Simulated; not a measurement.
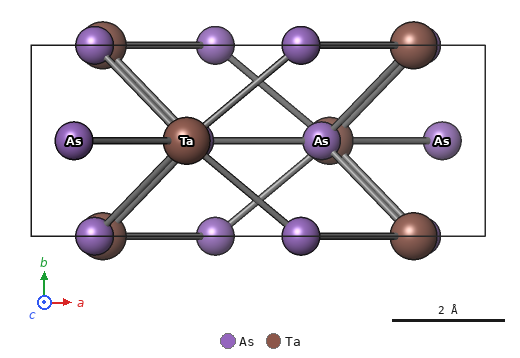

Starting structure of solid TaAs₂ (built on the TaAs2-type type). A ball-and-stick model of the conventional cell (2 times the calculation's cell), seen along the c axis. Lengths and directions refer to the drawn axes.

Theory: DFT PBE, scalar-relativistic, plane waves, PAW.

Input
```yaml
crystal:
  lattice:
    - [4.683749572, -1.7099525662, 0.0]
    - [4.683749572, 1.7099525662, 0.0]
    - [-3.8745662758, 0.0, 6.7702717248]
  atoms:
    - { symbol: As, position: [0.13975319, 0.13975319, 0.52783753] }
    - { symbol: As, position: [0.86024681, 0.86024681, 0.47216247] }
    - { symbol: As, position: [0.5943456, 0.5943456, 0.89408287] }
    - { symbol: As, position: [0.4056544, 0.4056544, 0.10591713] }
    - { symbol: Ta, position: [0.84251006, 0.84251006, 0.80383671] }
    - { symbol: Ta, position: [0.15748994, 0.15748994, 0.19616329] }
basis:
  ecutwfc: 420
  ecutrho_ratio: 4
kpoints:
  mp_grid: { grid: [10, 10, 4] }
hamiltonian:
  xc: pbe
scf:
  occupations: { method: gaussian, width: 0.05 }
output:
  forces: true
  stress: true
  eigenvalues: true
relax:
  f_tol: 0.01
  max_steps: 60
  cell: { stress_tol: 0.04 }
```

Launched with:
```bash
dft run input.yaml --threads 4 --pin off --max-ram 7168MiB --backend cpu --events-out ev --progress --plain --runs-dir out
```

### Predict the outcome.

The largest moves relative to the cell, 0.012 Å, are those of As3 and As4. As4 goes roughly along +c. Largest moves by element: As 0.012 Å, Ta 0.006 Å. The volume changes by +1.3 %, with a 9.367 → 9.437 Å (+0.7 %), b 3.420 → 3.419 Å (0.0 %), c 7.801 → 7.838 Å (+0.5 %). Some distances before and after: As1–As2 2.432 → 2.464 Å, As1–Ta5 2.665 → 2.679 Å, As3–Ta6 2.728 → 2.741 Å, As3–Ta5 2.708 → 2.722 Å. The space group stays C2/m (No. 12). After 4 accepted moves (6 points after the start) the energy has fallen by 2.5 meV per atom. Largest force component: 0.15 eV/Å at the start, 0.00087 eV/Å at the end. Pressure: 2.12 GPa at the start and 0.01 GPa at the end. The line search rejected the trial step at point 1 of the run. At 1 point the geometry stayed and the basis and grid were re-selected for the new cell (energy shift of 0.1 meV per atom at most each time).

The PBE cell relaxation behind this (6 atoms in its input) took 56 s of wall time on 4 threads of Arm Neoverse V2, with a peak memory of 0.79 GiB. The host was shared, and the program was a development build.
